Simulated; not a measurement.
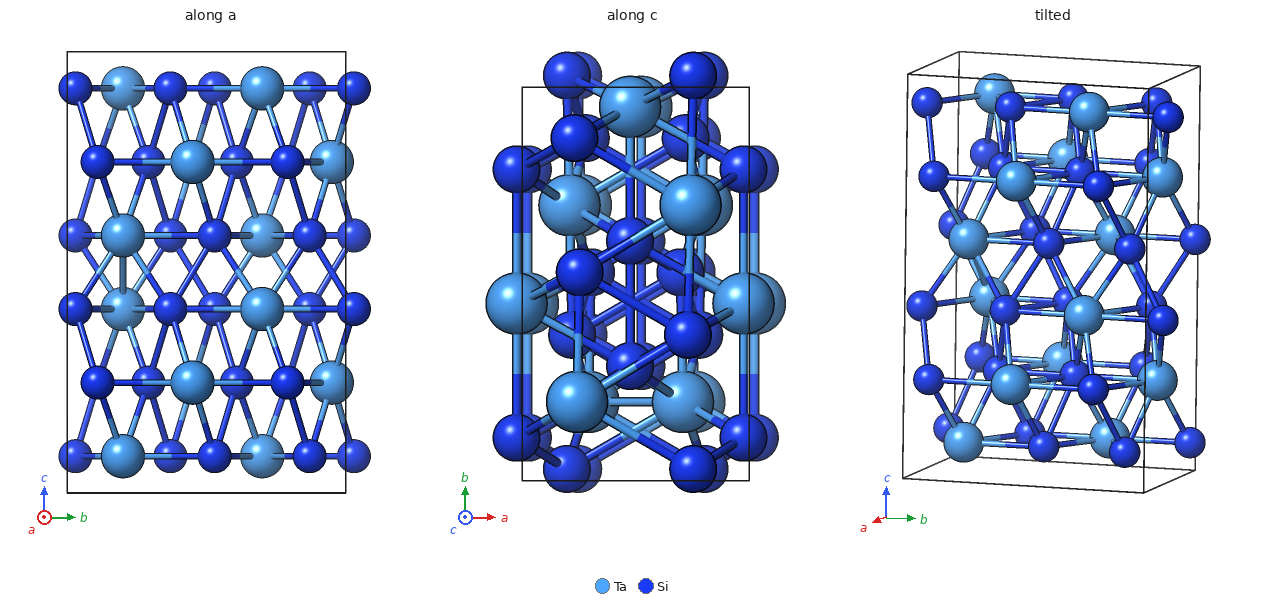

Structure drawing (ball-and-stick), viewed along the a axis, along the c axis and slightly off an axis. The frame is the conventional unit cell; atoms at its boundary are shown with their periodic copies.

What can be read from this drawing?

Formula: TaSi$_{2}$. Space group C2 (No. 5), lattice base-centred monoclinic. It has 36 atoms to the cell (12 Ta, 24 Si). Counting atoms within bonding range gives coordination numbers of Ta 10 to 11 (mean 10.3) and Si 8. Some metal-metal contacts may not be counted.

The structure comes from a structure as deposited in the Crystallography Open Database. The cell was then strained or its atoms displaced on purpose. The program was used for an electronic-structure calculation on it.

At this level of theory the run's own cell isn't at rest (forces up to 1.0 eV/Å), so its distances can differ from those at equilibrium, the more so the softer the solid.

Run time: the PBE single point behind this (18 atoms in its input) needed 53 s on 2 threads of AMD EPYC 7R32 (Zen 2), with a peak memory of 1.3 GiB. The host was shared with other jobs. The program was a development build.
